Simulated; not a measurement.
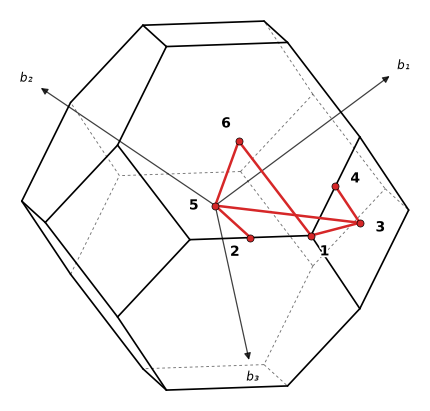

For SrPb, coordinates from a relaxation with the program, DFT PBE, scalar-relativistic, plane waves, PAW; the starting structure was generated, so it need not be a known form of this composition: the first Brillouin zone of a face-centred cubic lattice (cF; extended symbol cF2) is drawn with its special points numbered. The drawing is computed from the coordinates (standard cell, symmetry found to 0.002 Å).

a = 7.719 Å, b = 7.719 Å, c = 7.719 Å, α = 90.00°, β = 90.00°, γ = 90.00°.

Labels and path follow the convention of Hinuma et al. (2017), as computed by seekpath; the arrows show the directions of the reciprocal primitive vectors b₁, b₂, b₃, in which coordinates are given.

### Which special point is each number?

```
no.  label      coordinates
  1      W  (1/2, 1/4, 3/4)
  2      K  (3/8, 3/8, 3/4)
  3      X    (1/2, 0, 1/2)
  4      U  (5/8, 1/4, 5/8)
  5      Γ        (0, 0, 0)
  6      L  (1/2, 1/2, 1/2)
```

The PBE cell relaxation behind this (2 atoms in its input) needed 86 s of wall time on one thread of Intel Xeon Platinum 8488C (Sapphire Rapids), with a peak memory of 0.54 GiB. The host was shared, so the time is rough. The program was a development build.
